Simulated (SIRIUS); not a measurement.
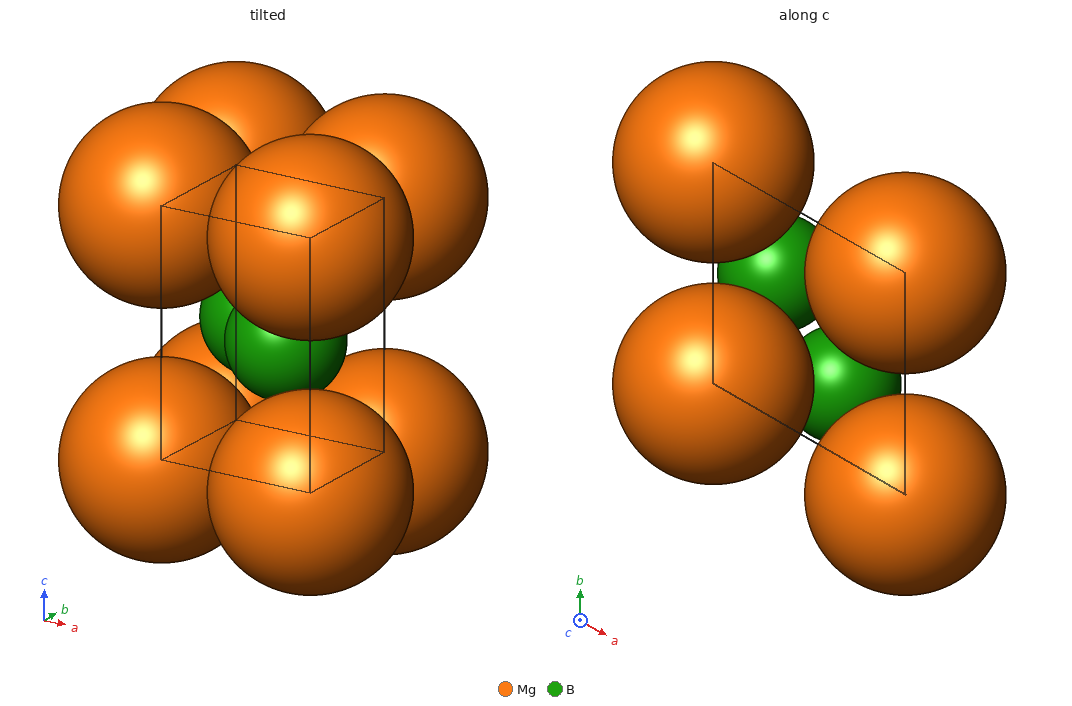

Figure made from data computed with SIRIUS.

MgB₂, AlB₂ type, space group P6/mmm (No. 191), a = 3.085 Å, b = 3.085 Å, c = 3.523 Å, α = 90.00°, β = 90.00°, γ = 120.00°. Space-filling representation of a periodic structure, projected slightly off an axis and along the c axis. One conventional unit cell is framed, with atoms on its boundary repeated. This one geometry was run with nine functionals. The cell is a structure as deposited in the Crystallography Open Database.

Alike in all runs: potentials PseudoDojo 0.4.1 PBE standard (scalar relativistic); cutoff 1152 eV; k mesh 8 × 8 × 7 on the run's cell of 3 atoms; occupations fermi-dirac, width 0.05 eV; no spin polarisation; no spin-orbit coupling. All runs are metallic.

```tsv
level	pressure (GPa)
revPBE	0.6
BLYP	2.5
AM05	-2.8
PBE	-0.9
RPBE	?
PBEsol	-2.4
BP86	0.3
PW91	-0.6
LDA	-4.4
```

What does RPBE give?

Answer. Pressure 0.9 GPa. That is between revPBE and BLYP in pressure.

Order the levels by the equilibrium volume that these pressures point to, smallest first.

Answer. LDA (-4.4 GPa), AM05 (-2.8 GPa), PBEsol (-2.4 GPa), PBE (-0.9 GPa), PW91 (-0.6 GPa), BP86 (0.3 GPa), revPBE (0.6 GPa), RPBE (0.9 GPa), BLYP (2.5 GPa). A higher pressure at one volume points to a larger equilibrium volume, as long as the bulk moduli are alike; rows a few tenths of a GPa apart can't be told apart.

Caveat: rows whose functional differs from that of their potentials carry a shift in pressure and volume, which can reorder them.

Cost: 9 timed runs behind this (inputs of 3 atoms) took 28 to 39 s of wall time each (median 32 s), on one thread of Arm Neoverse V1 or Intel Xeon Platinum 8488C (Sapphire Rapids). Among them: PW91 single point, 28 s; BLYP single point, 31 s; PBE single point, 32 s; LDA single point, 33 s; PBEsol single point, 33 s; AM05 single point, 39 s. The times give a sense of scale, and aren't a controlled comparison. The hosts were shared with other jobs.
